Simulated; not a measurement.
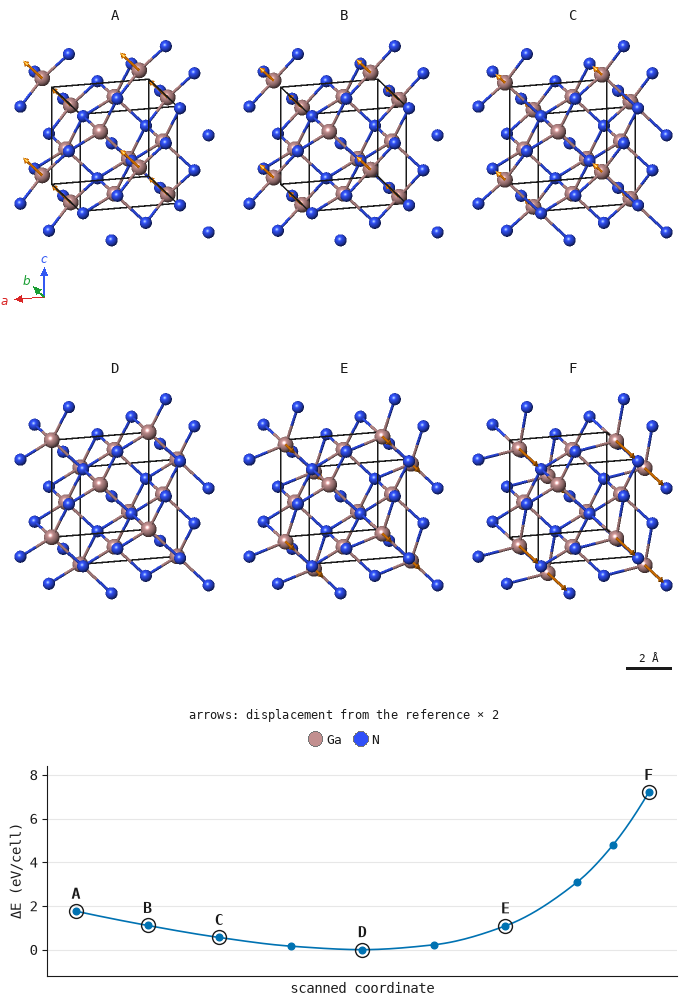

Frames of a one-coordinate scan of solid GaN (F-43m). The picture is a ball-and-stick view of the cell of the calculation, seen from a free direction. Orange arrows: displacements from the reference.

Computed with DFT PBE, scalar-relativistic, plane waves, PAW. (plane-wave cutoff 420 eV; k-point mesh 6 × 6 × 6; occupations gaussian; smearing width 0.05 eV; no spin polarisation). Energies (free energies at the smearing named) are counted from the relaxed crystal.

> What is being scanned?

A Ga atom (one in each cell of 8 atoms) is moved towards the nearest copy of atom 5 (N) at 1.970 Å, all else fixed. In the frames the displacement is −0.60 Å (A), −0.45 Å (B), −0.30 Å (C), 0.00 Å (D), 0.30 Å (E), 0.60 Å (F). The lowest computed point lies at the displacement 0.00 Å (0.00 eV/cell). At the ends of the scan the energy is 1.76 eV/cell (−0.60 Å) and 7.20 eV/cell (0.60 Å). The well is lopsided: at ±0.600 Å the energy is 4.1 times higher on the positive side. At the highest point the shortest interatomic distance is 1.37 Å, against 1.97 Å in the reference. The distortion takes the space group from F-43m to R3m.

Run times: 10 of the runs behind this (PBE single point; inputs of 8 atoms) needed 4.3 to 7.2 s of wall time each (median 5.7 s), on one thread of Intel Xeon 6975P-C (Granite Rapids). Launch command: `dft run input.yaml --threads 1 --pin off --max-ram 2560MiB --backend cpu --events-out ev --progress --plain --runs-dir out`. The hosts were shared with other jobs. The program was a development build.
